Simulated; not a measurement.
**Single-point calculation of Ti₃Si (part 2 of 2)**

Ti₃Si (slab, 4 atoms in the cell); DFT, PBE, plane waves, PAW, PAW set soft_1, no spin polarisation; cutoff 420 eV, 1×1×1 k-mesh, Gaussian smearing of 0.1 eV. The structure derives from an entry of the Crystallography Open Database. Some settings of this run were made unusual or wrong on purpose.

Geometry of the input (Å; fractional positions):
```
2.9075  0.0000  0.0000
0.0000  2.9075  0.0000
0.0000  0.0000  19.3060
Ti 0.5000  0.5000  0.2072
Ti 0.0000  0.0000  0.3058
Ti 0.5000  0.5000  0.4043
Si 0.5000  0.5000  0.5431
```

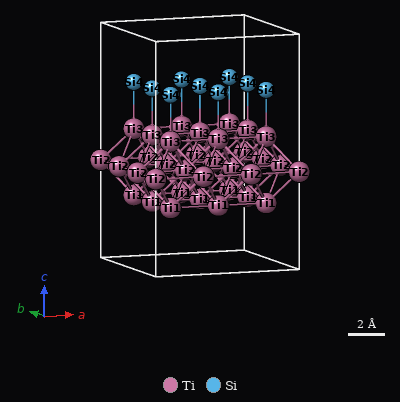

The structure as given in the input (ball-and-stick view of the 3 × 3 repeat of the cell, with the vacuum cut short, seen slightly off an axis; atoms are numbered from 1 in the order of the input). An atom can appear more than once, as a periodic image.

### Output, continued
```
SCF iter   1: F=—  HF=-8148.081828 eV  |F-HF|=—  |Δ(HF+E_count)|=         —  Δρ=6.73e-2  dr2=3.00e1  ethr=3.10e-3  p=-0.000 e·Å  D=-6.94e-8 V/Å  ΔV_dip=0.00 eV  dr2_dipole=7.18e-1  V_vac-E_F(+/−)=7.55/7.55 eV  ⟨swp⟩=8.0  Hψ=108  notcnv=0
efield: sawtooth ramp at fractional position 0.8552 (placed from the atoms, in the widest stretch of the axis that holds none; the zero of the levels goes with the place), width 0.0400; the density the first Hamiltonian is built on has a dipole p = -0.000 e·Å; the dipole correction subtracts the counter field D = -6.94e-8 V/Å, which shifts the + side's vacuum level by +0.00 eV against the − side's; the planar-averaged density in the ramp window peaks in size at 6.7e-6 e/Å³
preconditioner: auto → LDOS  [insulator: Δε(μ)=1.003 eV  Ē_g=4.461 eV  σ=0.100 eV  W_gap=0.58  n_scr=12 (ndim 8)  ℏωp=11.6 eV  f_vac=0.448  D(μ)=30.40/eV (n_scr^D=534)  ε∞_Penn≈7.8  β→1.0]
SCF iter   2: F=—  HF=-8250.462301 eV  |F-HF|=—  |Δ(HF+E_count)|=    1.02e2  Δρ=2.43e-1  dr2=3.47e3  ethr=3.10e-3  p=0.719 e·Å  D=7.97e-1 V/Å  ΔV_dip=-15.39 eV  dr2_dipole=3.13e3  V_vac-E_F(+/−)=-7.47/7.93 eV  ⟨swp⟩=16.0  Hψ=373  notcnv=0  recentre
preconditioner: auto → none  [insulator: Δε(μ)=0.848 eV  Ē_g=7.045 eV  σ=0.100 eV  W_gap=1.00  n_scr=12 (ndim 8)  ℏωp=10.9 eV  f_vac=0.473  D(μ)=0.00/eV (n_scr^D=0)  ε∞_Penn≈3.4  β→0.5]
SCF iter   3: F=—  HF=-8148.212959 eV  |F-HF|=—  |Δ(HF+E_count)|=    1.02e2  Δρ=6.97e-2  dr2=6.92e1  ethr=3.10e-3  p=-0.189 e·Å  D=-2.09e-1 V/Å  ΔV_dip=4.04 eV  dr2_dipole=3.54e1  V_vac-E_F(+/−)=9.66/5.64 eV  ⟨swp⟩=9.0  Hψ=171  notcnv=0
SCF iter   4: F=—  HF=-8147.208995 eV  |F-HF|=—  |Δ(HF+E_count)|=    1.00e0  Δρ=7.20e-2  dr2=2.25e1  ethr=3.10e-3  p=-0.174 e·Å  D=-1.93e-1 V/Å  ΔV_dip=3.72 eV  dr2_dipole=2.60e0  V_vac-E_F(+/−)=9.81/6.14 eV  ⟨swp⟩=5.0  Hψ=49  notcnv=0
SCF iter   5: F=—  HF=-8146.437265 eV  |F-HF|=—  |Δ(HF+E_count)|=   7.72e-1  Δρ=5.31e-2  dr2=2.33e1  ethr=3.10e-3  p=-0.194 e·Å  D=-2.15e-1 V/Å  ΔV_dip=4.16 eV  dr2_dipole=4.78e0  V_vac-E_F(+/−)=9.69/5.59 eV  ⟨swp⟩=4.0  Hψ=41  notcnv=0
SCF iter   6: F=—  HF=-8146.203469 eV  |F-HF|=—  |Δ(HF+E_count)|=   2.34e-1  Δρ=5.78e-2  dr2=5.89e1  ethr=3.10e-3  p=-0.315 e·Å  D=-3.49e-1 V/Å  ΔV_dip=6.74 eV  dr2_dipole=4.33e1  V_vac-E_F(+/−)=10.81/4.17 eV  ⟨swp⟩=6.0  Hψ=44  notcnv=0  defer=1  recentre
SCF iter   7: F=—  HF=-8145.053721 eV  |F-HF|=—  |Δ(HF+E_count)|=    1.15e0  Δρ=4.95e-2  dr2=1.19e1  ethr=3.10e-3  p=-0.181 e·Å  D=-2.00e-1 V/Å  ΔV_dip=3.87 eV  dr2_dipole=2.74e0  V_vac-E_F(+/−)=8.79/5.00 eV  ⟨swp⟩=4.0  Hψ=44  notcnv=0
SCF iter   8: F=—  HF=-8146.236117 eV  |F-HF|=—  |Δ(HF+E_count)|=    1.18e0  Δρ=4.51e-2  dr2=5.32e1  ethr=3.10e-3  p=-0.476 e·Å  D=-5.28e-1 V/Å  ΔV_dip=10.20 eV  dr2_dipole=4.27e1  V_vac-E_F(+/−)=12.56/2.55 eV  ⟨swp⟩=8.0  Hψ=75  notcnv=0  recentre
SCF iter   9: F=—  HF=-8146.600699 eV  |F-HF|=—  |Δ(HF+E_count)|=   3.65e-1  Δρ=4.60e-2  dr2=5.58e1  ethr=3.10e-3  p=-0.514 e·Å  D=-5.70e-1 V/Å  ΔV_dip=11.00 eV  dr2_dipole=4.60e1  V_vac-E_F(+/−)=13.49/2.67 eV  ⟨swp⟩=1.0  Hψ=32  notcnv=0
SCF iter  10: F=—  HF=-8145.743555 eV  |F-HF|=—  |Δ(HF+E_count)|=   8.57e-1  Δρ=4.59e-2  dr2=4.37e1  ethr=3.10e-3  p=-0.358 e·Å  D=-3.96e-1 V/Å  ΔV_dip=7.65 eV  dr2_dipole=2.67e1  V_vac-E_F(+/−)=9.06/1.60 eV  ⟨swp⟩=8.0  Hψ=130  notcnv=0
SCF iter  11: F=—  HF=-8154.678179 eV  |F-HF|=—  |Δ(HF+E_count)|=    8.93e0  Δρ=1.51e-1  dr2=7.57e2  ethr=3.10e-3  p=0.332 e·Å  D=3.68e-1 V/Å  ΔV_dip=-7.10 eV  dr2_dipole=4.82e2  V_vac-E_F(+/−)=2.73/9.89 eV  ⟨swp⟩=6.0  Hψ=73  notcnv=0  recentre
SCF iter  12: F=—  HF=-8145.741516 eV  |F-HF|=—  |Δ(HF+E_count)|=    8.94e0  Δρ=5.02e-2  dr2=5.05e1  ethr=3.10e-3  p=-0.399 e·Å  D=-4.42e-1 V/Å  ΔV_dip=8.53 eV  dr2_dipole=3.88e1  V_vac-E_F(+/−)=12.97/4.59 eV  ⟨swp⟩=11.0  Hψ=121  notcnv=0  defer=1
SCF iter  13: F=—  HF=-8144.345155 eV  |F-HF|=—  |Δ(HF+E_count)|=    1.40e0  Δρ=4.67e-2  dr2=3.71e1  ethr=3.10e-3  p=-0.213 e·Å  D=-2.36e-1 V/Å  ΔV_dip=4.55 eV  dr2_dipole=2.74e1  V_vac-E_F(+/−)=10.08/5.62 eV  ⟨swp⟩=8.0  Hψ=51  notcnv=0  defer=1
SCF iter  14: F=—  HF=-8143.885453 eV  |F-HF|=—  |Δ(HF+E_count)|=   4.60e-1  Δρ=4.71e-2  dr2=2.48e1  ethr=3.10e-3  p=0.095 e·Å  D=1.05e-1 V/Å  ΔV_dip=-2.03 eV  dr2_dipole=1.72e0  V_vac-E_F(+/−)=6.16/8.21 eV  ⟨swp⟩=9.0  Hψ=90  notcnv=0
SCF iter  15: F=—  HF=-8144.354673 eV  |F-HF|=—  |Δ(HF+E_count)|=   4.69e-1  Δρ=6.28e-2  dr2=5.42e1  ethr=3.10e-3  p=-0.025 e·Å  D=-2.72e-2 V/Å  ΔV_dip=0.52 eV  dr2_dipole=2.39e1  V_vac-E_F(+/−)=7.41/6.91 eV  ⟨swp⟩=7.0  Hψ=65  notcnv=0  recentre
SCF iter  16: F=—  HF=-8143.664250 eV  |F-HF|=—  |Δ(HF+E_count)|=   6.90e-1  Δρ=3.85e-2  dr2=1.87e1  ethr=3.10e-3  p=0.029 e·Å  D=3.16e-2 V/Å  ΔV_dip=-0.61 eV  dr2_dipole=1.40e0  V_vac-E_F(+/−)=6.75/7.39 eV  ⟨swp⟩=6.0  Hψ=85  notcnv=0
SCF iter  17: F=—  HF=-8142.938490 eV  |F-HF|=—  |Δ(HF+E_count)|=   7.26e-1  Δρ=2.28e-2  dr2=5.97e0  ethr=3.10e-3  p=0.083 e·Å  D=9.18e-2 V/Å  ΔV_dip=-1.77 eV  dr2_dipole=3.98e-1  V_vac-E_F(+/−)=4.90/6.68 eV  ⟨swp⟩=5.0  Hψ=46  notcnv=0
SCF iter  18: F=—  HF=-8142.759247 eV  |F-HF|=—  |Δ(HF+E_count)|=   1.79e-1  Δρ=1.74e-2  dr2=3.65e0  ethr=3.10e-3  p=0.095 e·Å  D=1.05e-1 V/Å  ΔV_dip=-2.03 eV  dr2_dipole=1.16e0  V_vac-E_F(+/−)=4.13/6.16 eV  ⟨swp⟩=3.0  Hψ=33  notcnv=0
SCF iter  19: F=—  HF=-8142.697271 eV  |F-HF|=—  |Δ(HF+E_count)|=   6.20e-2  Δρ=9.66e-3  dr2=4.16e-1  ethr=3.10e-3  p=0.123 e·Å  D=1.36e-1 V/Å  ΔV_dip=-2.63 eV  dr2_dipole=1.36e-1  V_vac-E_F(+/−)=3.03/5.65 eV  ⟨swp⟩=2.0  Hψ=40  notcnv=0
SCF iter  20: F=—  HF=-8142.775463 eV  |F-HF|=—  |Δ(HF+E_count)|=   7.82e-2  Δρ=2.47e-2  dr2=1.14e1  ethr=1.04e-3  p=0.078 e·Å  D=8.70e-2 V/Å  ΔV_dip=-1.68 eV  dr2_dipole=7.10e0  V_vac-E_F(+/−)=3.50/5.18 eV  ⟨swp⟩=4.0  Hψ=41  notcnv=0  recentre
SCF iter  21: F=—  HF=-8143.005264 eV  |F-HF|=—  |Δ(HF+E_count)|=   2.30e-1  Δρ=3.40e-2  dr2=3.78e1  ethr=1.04e-3  p=0.149 e·Å  D=1.65e-1 V/Å  ΔV_dip=-3.19 eV  dr2_dipole=2.42e1  V_vac-E_F(+/−)=2.54/5.72 eV  ⟨swp⟩=5.0  Hψ=74  notcnv=1
SCF iter  22: F=—  HF=-8142.684864 eV  |F-HF|=—  |Δ(HF+E_count)|=   3.20e-1  Δρ=5.25e-3  dr2=1.78e-1  ethr=1.04e-3  p=0.122 e·Å  D=1.35e-1 V/Å  ΔV_dip=-2.60 eV  dr2_dipole=9.22e-2  V_vac-E_F(+/−)=3.13/5.73 eV  ⟨swp⟩=4.0  Hψ=40  notcnv=1
SCF iter  23: F=—  HF=-8142.724551 eV  |F-HF|=—  |Δ(HF+E_count)|=   3.97e-2  Δρ=1.14e-2  dr2=1.92e0  ethr=4.44e-4  p=0.120 e·Å  D=1.33e-1 V/Å  ΔV_dip=-2.57 eV  dr2_dipole=6.73e-1  V_vac-E_F(+/−)=3.27/5.83 eV  ⟨swp⟩=4.0  Hψ=35  notcnv=1  recentre
SCF iter  24: F=—  HF=-8142.756672 eV  |F-HF|=—  |Δ(HF+E_count)|=   3.21e-2  Δρ=1.34e-2  dr2=1.87e0  ethr=4.44e-4  p=0.108 e·Å  D=1.20e-1 V/Å  ΔV_dip=-2.31 eV  dr2_dipole=7.18e-2  V_vac-E_F(+/−)=3.41/5.72 eV  ⟨swp⟩=2.0  Hψ=36  notcnv=0
SCF iter  25: F=—  HF=-8142.701096 eV  |F-HF|=—  |Δ(HF+E_count)|=   5.56e-2  Δρ=6.84e-3  dr2=1.14e0  ethr=4.44e-4  p=0.110 e·Å  D=1.22e-1 V/Å  ΔV_dip=-2.36 eV  dr2_dipole=7.85e-1  V_vac-E_F(+/−)=3.17/5.53 eV  ⟨swp⟩=4.0  Hψ=35  notcnv=0
SCF iter  26: F=—  HF=-8142.691269 eV  |F-HF|=—  |Δ(HF+E_count)|=   9.83e-3  Δρ=3.77e-3  dr2=4.14e-1  ethr=4.44e-4  p=0.115 e·Å  D=1.27e-1 V/Å  ΔV_dip=-2.46 eV  dr2_dipole=2.68e-1  V_vac-E_F(+/−)=3.04/5.50 eV  ⟨swp⟩=1.0  Hψ=24  notcnv=0
SCF iter  27: F=—  HF=-8142.684200 eV  |F-HF|=—  |Δ(HF+E_count)|=   7.07e-3  Δρ=1.95e-3  dr2=3.50e-2  ethr=4.44e-4  p=0.120 e·Å  D=1.33e-1 V/Å  ΔV_dip=-2.57 eV  dr2_dipole=1.63e-3  V_vac-E_F(+/−)=2.88/5.45 eV  ⟨swp⟩=2.0  Hψ=25  notcnv=0
SCF iter  28: F=—  HF=-8142.683983 eV  |F-HF|=—  |Δ(HF+E_count)|=   2.17e-4  Δρ=1.25e-3  dr2=1.96e-2  ethr=8.76e-5  p=0.119 e·Å  D=1.32e-1 V/Å  ΔV_dip=-2.55 eV  dr2_dipole=9.04e-3  V_vac-E_F(+/−)=2.90/5.45 eV  ⟨swp⟩=3.0  Hψ=43  notcnv=0
SCF iter  29: F=—  HF=-8142.685176 eV  |F-HF|=—  |Δ(HF+E_count)|=   1.19e-3  Δρ=2.35e-3  dr2=1.13e-1  ethr=4.90e-5  p=0.116 e·Å  D=1.28e-1 V/Å  ΔV_dip=-2.47 eV  dr2_dipole=5.18e-2  V_vac-E_F(+/−)=2.98/5.45 eV  ⟨swp⟩=3.0  Hψ=27  notcnv=0  recentre
SCF iter  30: F=—  HF=-8142.683527 eV  |F-HF|=—  |Δ(HF+E_count)|=   1.65e-3  Δρ=1.06e-3  dr2=1.63e-2  ethr=4.90e-5  p=0.115 e·Å  D=1.28e-1 V/Å  ΔV_dip=-2.47 eV  dr2_dipole=8.59e-3  V_vac-E_F(+/−)=2.96/5.43 eV  ⟨swp⟩=3.0  Hψ=26  notcnv=0
SCF iter  31: F=—  HF=-8142.683398 eV  |F-HF|=—  |Δ(HF+E_count)|=   1.29e-4  Δρ=8.43e-4  dr2=7.40e-3  ethr=4.09e-5  p=0.115 e·Å  D=1.28e-1 V/Å  ΔV_dip=-2.47 eV  dr2_dipole=3.79e-3  V_vac-E_F(+/−)=2.96/5.42 eV  ⟨swp⟩=2.0  Hψ=25  notcnv=0
SCF iter  32: F=—  HF=-8142.683366 eV  |F-HF|=—  |Δ(HF+E_count)|=   3.26e-5  Δρ=5.42e-4  dr2=5.75e-3  ethr=1.85e-5  p=0.115 e·Å  D=1.28e-1 V/Å  ΔV_dip=-2.47 eV  dr2_dipole=3.72e-3  V_vac-E_F(+/−)=2.96/5.43 eV  ⟨swp⟩=2.0  Hψ=25  notcnv=0
SCF iter  33: F=—  HF=-8142.683362 eV  |F-HF|=—  |Δ(HF+E_count)|=   3.62e-6  Δρ=2.43e-4  dr2=9.07e-4  ethr=1.44e-5  p=0.115 e·Å  D=1.28e-1 V/Å  ΔV_dip=-2.47 eV  dr2_dipole=7.04e-4  V_vac-E_F(+/−)=2.95/5.42 eV  ⟨swp⟩=2.0  Hψ=28  notcnv=0
SCF iter  34: F=—  HF=-8142.683358 eV  |F-HF|=—  |Δ(HF+E_count)|=   3.91e-6  Δρ=2.92e-4  dr2=7.81e-4  ethr=2.27e-6  p=0.115 e·Å  D=1.27e-1 V/Å  ΔV_dip=-2.46 eV  dr2_dipole=3.18e-4  V_vac-E_F(+/−)=2.96/5.42 eV  ⟨swp⟩=2.0  Hψ=27  notcnv=0
SCF iter  35: F=—  HF=-8142.683375 eV  |F-HF|=—  |Δ(HF+E_count)|=   1.65e-5  Δρ=2.89e-4  dr2=1.55e-3  ethr=1.95e-6  p=0.115 e·Å  D=1.27e-1 V/Å  ΔV_dip=-2.45 eV  dr2_dipole=9.39e-4  V_vac-E_F(+/−)=2.96/5.41 eV  ⟨swp⟩=1.0  Hψ=24  notcnv=0
SCF iter  36: F=—  HF=-8142.683374 eV  |F-HF|=—  |Δ(HF+E_count)|=   2.62e-7  Δρ=1.93e-4  dr2=5.81e-4  ethr=1.95e-6  p=0.114 e·Å  D=1.26e-1 V/Å  ΔV_dip=-2.44 eV  dr2_dipole=3.10e-4  V_vac-E_F(+/−)=2.97/5.41 eV  ⟨swp⟩=1.0  Hψ=24  notcnv=0
SCF iter  37: F=—  HF=-8142.683375 eV  |F-HF|=—  |Δ(HF+E_count)|=   3.81e-7  Δρ=1.12e-4  dr2=1.63e-4  ethr=1.45e-6  p=0.114 e·Å  D=1.26e-1 V/Å  ΔV_dip=-2.44 eV  dr2_dipole=7.67e-5  V_vac-E_F(+/−)=2.97/5.41 eV  ⟨swp⟩=1.0  Hψ=24  notcnv=0
SCF iter  38: F=—  HF=-8142.683348 eV  |F-HF|=—  |Δ(HF+E_count)|=   2.66e-5  Δρ=3.86e-5  dr2=4.47e-6  ethr=4.07e-7  p=0.114 e·Å  D=1.26e-1 V/Å  ΔV_dip=-2.43 eV  dr2_dipole=1.09e-7  V_vac-E_F(+/−)=2.97/5.40 eV  ⟨swp⟩=2.0  Hψ=33  notcnv=0
SCF iter  39: F=—  HF=-8142.683464 eV  |F-HF|=—  |Δ(HF+E_count)|=   1.16e-4  Δρ=2.77e-5  dr2=3.47e-6  ethr=1.12e-8  p=0.114 e·Å  D=1.26e-1 V/Å  ΔV_dip=-2.43 eV  dr2_dipole=6.22e-7  V_vac-E_F(+/−)=2.97/5.40 eV  ⟨swp⟩=3.0  Hψ=36  notcnv=0
SCF iter  40: F=—  HF=-8142.683464 eV  |F-HF|=—  |Δ(HF+E_count)|=   4.12e-8  Δρ=1.61e-5  dr2=1.50e-6  ethr=8.67e-9  p=0.114 e·Å  D=1.26e-1 V/Å  ΔV_dip=-2.43 eV  dr2_dipole=7.77e-7  V_vac-E_F(+/−)=2.97/5.40 eV  ⟨swp⟩=2.0  Hψ=25  notcnv=0
SCF iter  41: F=—  HF=-8142.683464 eV  |F-HF|=—  |Δ(HF+E_count)|=   1.15e-7  Δρ=1.51e-5  dr2=4.79e-6  ethr=3.76e-9  p=0.114 e·Å  D=1.26e-1 V/Å  ΔV_dip=-2.43 eV  dr2_dipole=2.52e-6  V_vac-E_F(+/−)=2.97/5.40 eV  ⟨swp⟩=3.0  Hψ=30  notcnv=0  recentre
SCF iter  42: F=—  HF=-8142.683464 eV  |F-HF|=—  |Δ(HF+E_count)|=   4.86e-8  Δρ=2.12e-5  dr2=6.66e-6  ethr=3.76e-9  p=0.114 e·Å  D=1.26e-1 V/Å  ΔV_dip=-2.43 eV  dr2_dipole=2.88e-6  V_vac-E_F(+/−)=2.97/5.40 eV  ⟨swp⟩=4.0  Hψ=32  notcnv=0
SCF iter  43: F=—  HF=-8142.683464 eV  |F-HF|=—  |Δ(HF+E_count)|=   8.53e-8  Δρ=1.10e-5  dr2=9.04e-7  ethr=3.76e-9  p=0.114 e·Å  D=1.26e-1 V/Å  ΔV_dip=-2.43 eV  dr2_dipole=1.64e-10  V_vac-E_F(+/−)=2.97/5.40 eV  ⟨swp⟩=2.0  Hψ=25  notcnv=0
SCF iter  44: F=-8142.683464 eV  HF=-8142.683464 eV  |F-HF|=1.18e-7  |Δ(HF+E_count)|=   2.49e-9  Δρ=3.60e-6  dr2=9.88e-8  ethr=2.50e-10  p=0.114 e·Å  D=1.26e-1 V/Å  ΔV_dip=-2.43 eV  dr2_dipole=2.60e-8  V_vac-E_F(+/−)=2.97/5.40 eV  ⟨swp⟩=15.0  Hψ=171  notcnv=0
WARN: efield: at this solve's end the planar-averaged density reaches 2.64e-5 e/Å³ inside the ramp window [0.8034, 0.9470] (bound 1e-5 e/Å³); the window's nearer edge stands 5.02 Å from this solve's nearest atom along the axis. Its work functions, free energy, forces, stress, dipole, levels and responses can be off, and this figure does not tell by how much. A short vacuum, a low `basis.ecutwfc` or `basis.ecutrho_ratio` and negative occupations (`scf.occupations.method`) can put density there. See the manual's quickstart, § The vacuum guard
SCF 1 converged in 44 iterations: F = -8142.683464 eV  dr2 = 9.88e-8
  greatest PAW one-centre occupation: 0.999 electrons in one spin orbital (limit 2), on the Ti atom at site 1 (counted from 0), in its partial waves of l = 0
```

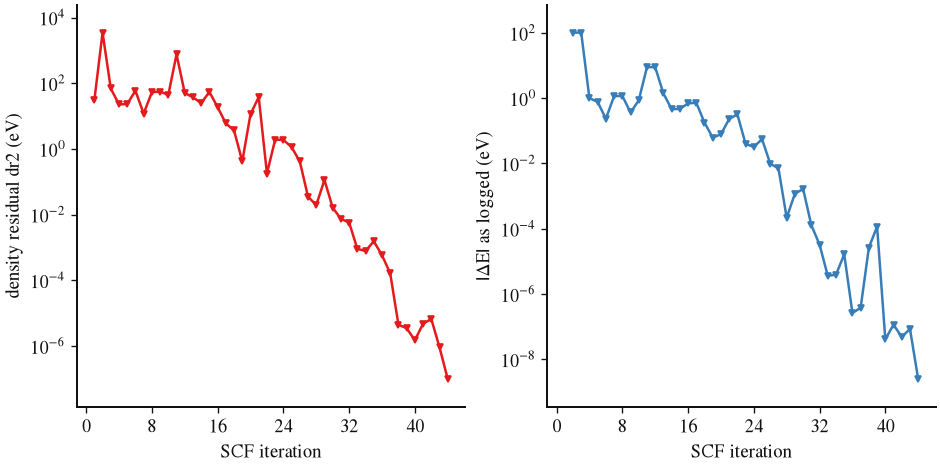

Convergence of the self-consistent field: density residual dr2 and size of the energy change against the SCF iteration. The residual falls unevenly and jumps up by a factor of two or more 10 times on the way down.

```
SCF converged after 44 iterations
Free energy (F): -8142.683464 eV
Harris-Foulkes:  -8142.683464 eV  (|F-HF|=1.18e-7)
Internal energy: -8142.513458 eV  (E = F + TS)
E sigma→0 (E₀):  -8142.598461 eV
Entropy (-TS):   -0.170006 eV (-42.501 meV/atom)
Fermi energy:    3.726212 eV
Dipole field:    D = 0.125736 V/Å  (p = 0.113407 e·Å, saw-weighted, corrected)
Work function:   Φ+ = 2.9743 eV   Φ− = 5.4016 eV
Levels:          The Fermi level and band energies are counted from a zero that moves with the ramp; work functions are not
Vacuum region:   at the solve's end the planar-averaged density reaches 2.64e-5 e/Å³ inside the ramp window [0.8034, 0.9470] (bound 1e-5 e/Å³)
--- Per-component energies (eV) ---
  E_band       = -872.553806
  E_kinetic    = 873.908000
  E_local      = -25316.559592  (includes V_loc(G=0)·N_el)
  E_nonlocal   = 200.145482
  E_hartree    = 12189.142685
  E_xc         = -403.527833
  E_vxc        = -481.927689  (∫ρ·V_xc dr)
  E_paw        = -3640.755145  (= ΣΔE_a)
  E_vpaw       = -530.894917  (= ΣTr[D̂ρ^β])
  E_aug_tail   = -0.000189  (compensation charges beyond the density's cutoff)
  E_efield     = 0.007130  (sawtooth field / dipole correction)
  E_vefield    = 4.448280  (∫n·V_field dr)
  E_ewald      = 7955.126006
  E_smearing   = -0.170006  (= −TS)
  E_closure    = -0.000000  (closes the sum)
  Σ components = -8142.683464   (vs F -8142.683464, Δ=0.00e0)
--- Forces (eV/Å), atoms counted from 1 ---
  atom   1  Ti     0.00000000     0.00000000    -0.74377855
  atom   2  Ti    -0.00000000     0.00000000     0.16061339
  atom   3  Ti    -0.00000000     0.00000000    -1.29493478
  atom   4  Si     0.00000000     0.00000000     1.87818653
  max |Σ_I F_I| component: 8.66e-5 eV/Å
--- Band table (eV) ---
  k-point 0: bands = ["-53.8086", "-53.6767", "-53.4241", "-30.5089", "-30.2429", "-29.9218", "-29.8265", "-29.8265", "-29.5505", "-29.5505", "-29.3048", "-29.3048", "-10.5671", "-3.1444", "-2.0810", "0.1729", "0.4150", "1.3407", "2.7664", "3.7608", "3.7626", "3.7626", "3.8255", "4.2616"]
```

### What the run reported

| quantity | value |
| --- | --- |
| outcome | converged |
| electrons treated | 40 |
| free energy | −8142.6835 eV |
| Fermi energy | 3.726 eV |
| gap on the k-point mesh | none (metallic) |
| largest force (length of the vector) | 1.878 eV/Å |
| wall time | 2.4 s |
| peak memory | 0.28 GiB |

This input holds a deliberate fault: one k-point for a small cell (`kpoints.mp_grid.grid`). One point cannot sample the zone of a small cell. The run converged all the same; its numbers are those of the faulty input and shouldn't be used. Notes on the run: the density in the vacuum is higher than it should be, so vacuum levels may be off.

Hardware used: one thread of Arm Neoverse V1. The host was shared with other jobs. The program was a development build.
